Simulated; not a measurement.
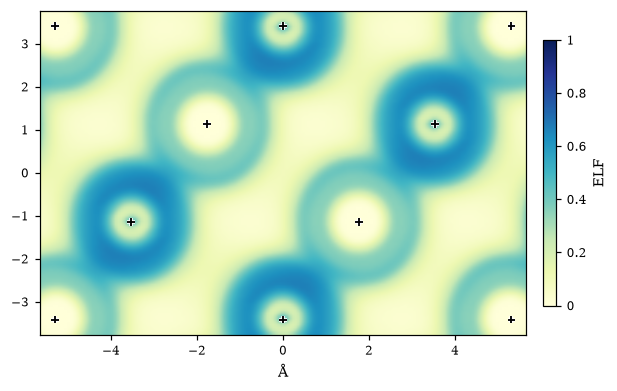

The ELF on a plane through atoms (crosses mark nuclei in the plane).

Computed with Kohn-Sham DFT of a periodic cell, PBE, built-in PAW.

Candidates:
A. SbAs, a = 3.94 Å, b = 3.94 Å, c = 10.62 Å, α = 90.00°, β = 90.00°, γ = 120.00°. Space group R-3m; computed pressure about 3 GPa in this cell.
B. AgO, a = 4.82 Å, b = 4.82 Å, c = 4.82 Å, α = 90.00°, β = 90.00°, γ = 90.00°. Space group F-43m; computed pressure about 18 GPa in this cell.
C. ScS, a = 5.20 Å, b = 5.20 Å, c = 5.20 Å, α = 90.00°, β = 90.00°, γ = 90.00°. Space group Fm-3m.

**Which system is this?**

Candidate A: SbAs on the (110) plane of the conventional cell, which holds Sb and As. Sb–As (2.88 Å): the ELF is about 0.55 at the midpoint.

Run times: 3 timed runs behind this (PBE single point; inputs of 2 atoms) took 1.7 to 4.1 s of wall time each, on one thread of Intel Xeon at 2.3 GHz. The hosts were shared, and the program was a development build.
